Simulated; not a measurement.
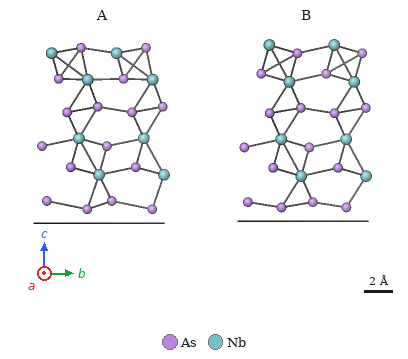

Two geometries of a slab of composition NbAs2 (cut from the C2/m phase), drawn at one scale. One is the start of a relaxation, the other its converged end. Style: ball-and-stick. Shown: the 2 × 2 repeat of the cell, outlined in the plane, without the vacuum, along the a axis.

Level of theory: DFT PBEsol, scalar-relativistic, plane waves, PAW. (plane-wave cutoff 420 eV; k-point mesh 11 × 8 × 1; occupations gaussian; smearing width 0.1 eV; no spin polarisation; dipole correction; atoms relaxed in a fixed cell; force threshold 0.02 eV/Å; at most 60 steps)

Which geometry has the lower energy?

Structure A is the relaxed one. Case: (0 0 1) slab, atoms relaxed. The slab is the (0 0 1) face of NbAs2. After 11 accepted moves (13 points after the start) the energy has fallen by 1.071 eV per cell of the calculation. Largest force component: 1.4 eV/Å at the start, 0.017 eV/Å at the end. The line search rejected the trial step at point 9 of the run, counted from 0. 1 step only repeated the SCF at the same geometry. The atom that moves furthest relative to the structure's centre is a Nb atom (1.14 Å at 59° to the normal (−c side)). Largest moves by element: Nb 1.14 Å, As 0.97 Å. The cell stays as it was. Some distances before and after: Nb–Nb 4.504 → 3.280 Å, As–As 3.044 → 4.143 Å, As–As 2.450 → 2.966 Å, As–As 3.359 → 3.003 Å. Among the angles between lasting bonds that change: Nb–Nb–As 105.9° → 152.2°, As–Nb–As 68.1° → 107.6°, Nb–As–Nb 111.9° → 73.5°.

The PBEsol relaxation behind this (12 atoms in its input) took 33 min of wall time on one thread of Intel Xeon 6975P-C (Granite Rapids), with a peak memory of 1.6 GiB. Launch command: `dft run input.yaml --threads 1 --pin off --max-ram 2560MiB --backend cpu --events-out ev --progress --plain --runs-dir out`. The host was shared with other jobs. The program was a development build.
